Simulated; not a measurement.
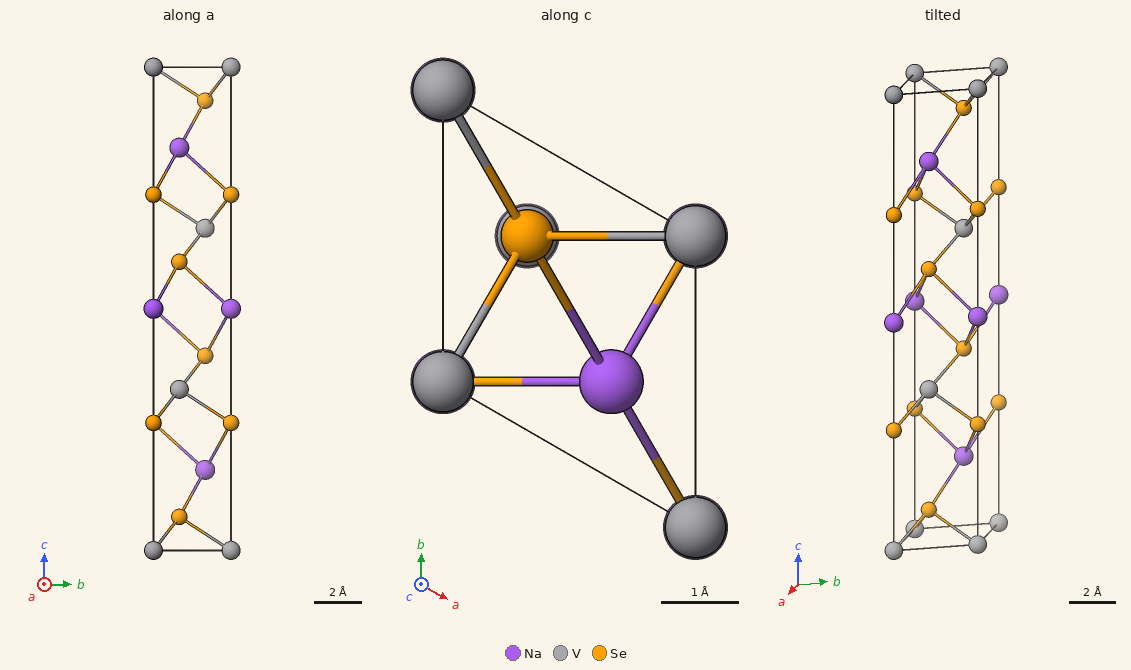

The figure gives a ball-and-stick picture of the atoms, viewed along the a axis, along the c axis and slightly off an axis. Lines trace the edges of the conventional unit cell.

Contacts drawn as bonds: Na–Se up to 3.72 Å, Se–V up to 3.31 Å (cut-off distances).

Read off the composition.

NaVSe₂. The cell holds 3 Na, 3 V, 6 Se, counting shared atoms by their share.

State the lattice type.

Rhombohedral (trigonal R) lattice; the crystal system is trigonal.

Name the space group.

R-3m (No. 166), with Na on 3b, V on 3a and Se on 6c.

Structure type?

Α-NaFeO₂ type.

What extended units do the bonds make?

With all bonds counted the structure is a three-dimensional framework. Leaving out the bonds to Na, what remains is VSe2 layers parallel to (001).

The structure comes from a structure listed in the Materials Project. The cell was then strained or its atoms displaced on purpose. The program was used for an electronic-structure calculation on it.

At this level of theory the cell isn't at rest (stretched, at -4 GPa), so its distances can differ from those at equilibrium, the more so the softer the solid.

A run of the calculation behind this (4 atoms in its input) took 6.2 s (wall time) on 2 threads of Arm Neoverse V2, with a peak memory of 0.49 GiB. Launch command: `dft run input.yaml --threads 2 --pin off --max-ram 6144MiB --backend cpu --events-out ev --progress --plain --runs-dir out`. The host was shared, and the program was a development build.
